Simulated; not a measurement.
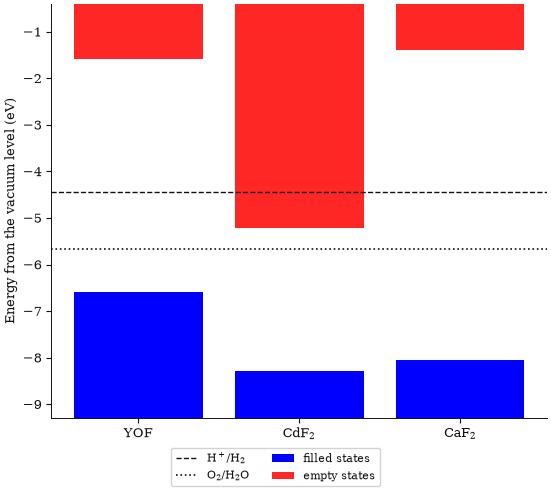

Band edges of slabs and sheets against the vacuum level (both faces alike; atoms relaxed; no spin-orbit coupling; edges read on the k mesh, good to about 0.1 eV). The lines mark the redox levels of water at pH 0 (−4.44 and −5.67 eV). Method: DFT PBE, scalar-relativistic, plane waves, PAW, no spin polarisation.

The systems: a (001) slab cut from YOF (R-3m), ended by F planes, 12 atoms in the cell; a (111) slab cut from CdF₂ (Fm-3m), ended by F planes, 12 atoms in the cell; a (111) slab cut from CaF₂ (Fm-3m), ended by F planes, 12 atoms in the cell.

**Give the ionisation potentials and electron affinities.**

YOF(001): ionisation potential 6.59 eV, electron affinity 1.59 eV; CdF₂(111): ionisation potential 8.29 eV, electron affinity 5.22 eV; CaF₂(111): ionisation potential 8.06 eV, electron affinity 1.40 eV.

**Whose gap straddles both redox levels of water at this level of theory?**

YOF(001) and CaF₂(111) do.

**If CdF₂(111) and YOF(001) were joined without any interface dipole, what line-up would they form?**

By the vacuum levels alone it would be type II (staggered): electrons collect in CdF₂(111) and holes in YOF(001).

Semilocal functionals usually give gaps that are too small.

Timing: 3 timed runs behind this (PBE relaxation; inputs of 12 atoms) took 45 to 80 s of wall time each, on 1 to 4 threads of Intel Xeon Platinum 8375C (Ice Lake) or Intel Xeon at 2.5 GHz (Skylake/Cascade Lake). Launch command of the longest: `dft run input.yaml --threads 1 --pin off --max-ram 2560MiB --backend cpu --events-out ev --progress --plain --runs-dir out`. The hosts were shared, and the program was a development build.
